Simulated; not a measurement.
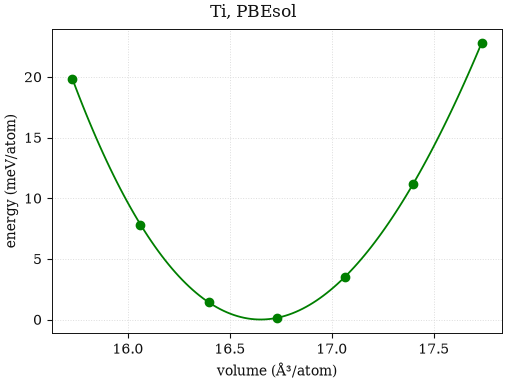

The picture above shows the energy against volume for Ti, space group Fm-3m (No. 225).

The given structure:
```cif
data_structure
_symmetry_space_group_name_H-M 'P 1'
_symmetry_Int_Tables_number 1
_cell_length_a 2.8709
_cell_length_b 2.8709
_cell_length_c 2.8709
_cell_angle_alpha 60.000
_cell_angle_beta 60.000
_cell_angle_gamma 60.000
_cell_volume 16.73
loop_
_atom_site_label
_atom_site_type_symbol
_atom_site_fract_x
_atom_site_fract_y
_atom_site_fract_z
_atom_site_occupancy
Ti1 Ti 0.00000 0.00000 0.00000 1
```

Calculation: plane-wave DFT, no spin polarisation; energies at scaled volumes of the given cell, shape and fractions fixed, counted from the fit's minimum, third-order Birch-Murnaghan fit. Level: PBEsol.

| setting | value |
| --- | --- |
| k mesh | 11×11×11 |
| occupations | Fermi–Dirac |
| smearing width | 0.05 eV |
| potentials | built-in PAW |
| wave cutoff | 420 eV |
| density cutoff | 1680 eV |

This calculation gives: equilibrium volume 16.65 Å³/atom and bulk modulus 114 GPa.

Now the level changes from PBEsol to r2SCAN. The second calculation uses wave cutoff 500.0 eV. How do these quantities change?

The equilibrium volume rises from 16.65 to 17.35 Å³/atom (+4.2 %) and the bulk modulus falls from 114 to 110 GPa (−3.5 %).

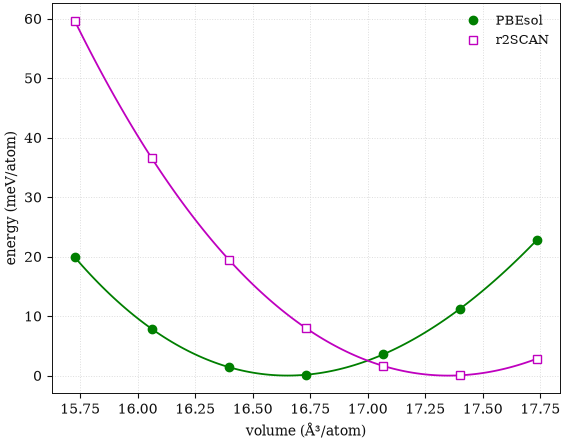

The two results together.

V0 and the bulk modulus come from third-order Birch–Murnaghan fits.

Wall times: PBEsol single point (7 runs), 0.7 to 1.1 s each; r2SCAN single point (7 runs), 1.2 to 1.7 s each; PBEsol equation of state, 6 s; r2SCAN equation of state, 10 s. They ran on 2 threads of AMD EPYC 7R43 (Zen 3). Each time covers all that its run computed. The hosts were shared, and the program was a development build.
